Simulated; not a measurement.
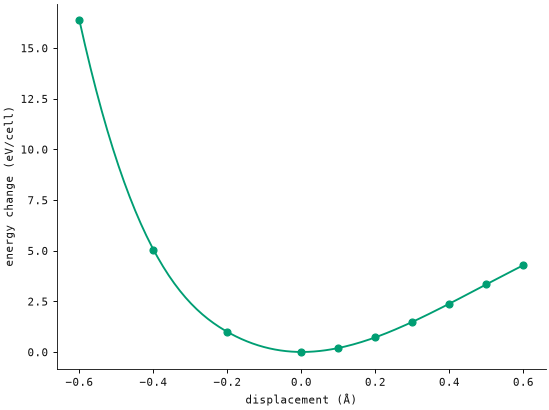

Plotted: energy change against displacement for BN, space group P6_3/mmc (No. 194).

Starting cell:
```yaml
crystal:
  lattice:
    - [2.50098, 0.00000, 0.00000]
    - [-1.25049, 2.16591, 0.00000]
    - [0.00000, 0.00000, 6.87416]
  atoms:
    - { symbol: B, position: [0.33333, 0.66667, 0.25000] }
    - { symbol: B, position: [0.66667, 0.33333, 0.75000] }
    - { symbol: N, position: [0.33333, 0.66667, 0.75000] }
    - { symbol: N, position: [0.66667, 0.33333, 0.25000] }
```

Calculation: one atom of a crystal moved along a line, all else fixed, by plane-wave density functional theory with PAW datasets, free energies less that of the undisturbed cell, pressure positive in compression; scalar-relativistic. Level: r2SCAN, no spin polarisation.

```csv
setting,value
wave cutoff,500 eV
k mesh,12×12×4
occupations,Gaussian
smearing width,0.05 eV
k shift,"(0, 0, 0) (mesh steps)"
start,relaxed
moved atom,1
direction,"(0.7071, 0.7071, 0) (Cartesian unit vector)"
```

From this curve and the settings, what does the calculation give for the force along the direction (sum over moved atoms), pressure and gap on the k mesh at the same points?

The force along the direction (sum over moved atoms) goes from 88.3 eV/Å at displacement −0.6 Å to −9.2 eV/Å at 0.6 Å, not monotonically, with a low of −9.6 eV/Å at 0.5 Å, and changes sign near 0.0 Å. The pressure goes from 117 GPa at displacement −0.6 Å to 39 GPa at 0.6 Å, not monotonically, with a low of 0 GPa at 0.0 Å. The gap on the k mesh stays open and runs from 4.727 eV at displacement −0.6 Å to 2.962 eV at 0.6 Å, with its largest value, 4.888 eV, at 0.0 Å, with its least value, 2.123 eV, at 0.4 Å.

```
displacement (Å)  force along the direction (sum over moved atoms) (eV/Å)  pressure (GPa)  gap on the k mesh (eV)
            -0.6                                                     88.3             117                   4.727
            -0.4                                                     33.0              42                   3.127
            -0.2                                                     10.8               9                   3.394
             0.0                                                      0.0               0                   4.888
             0.1                                                     -3.8               2                   4.634
             0.2                                                     -6.6               6                   3.383
             0.3                                                     -8.5              13                   2.431
             0.4                                                     -9.4              22                   2.123
             0.5                                                     -9.6              31                   2.402
             0.6                                                     -9.2              39                   2.962
```

Keep in mind: atoms far too close at some points of the scan.

Run times: 10 of the runs behind this (r2SCAN single point; inputs of 4 atoms) needed 2.9 to 17 s of wall time each (median 13 s), on one thread of Intel Xeon Platinum 8488C (Sapphire Rapids). Launch command: `dft run input.yaml --threads 1 --pin off --max-ram 2560MiB --backend cpu --events-out ev --progress --plain --runs-dir out`. The hosts were shared, so the times are rough. The program was a development build.
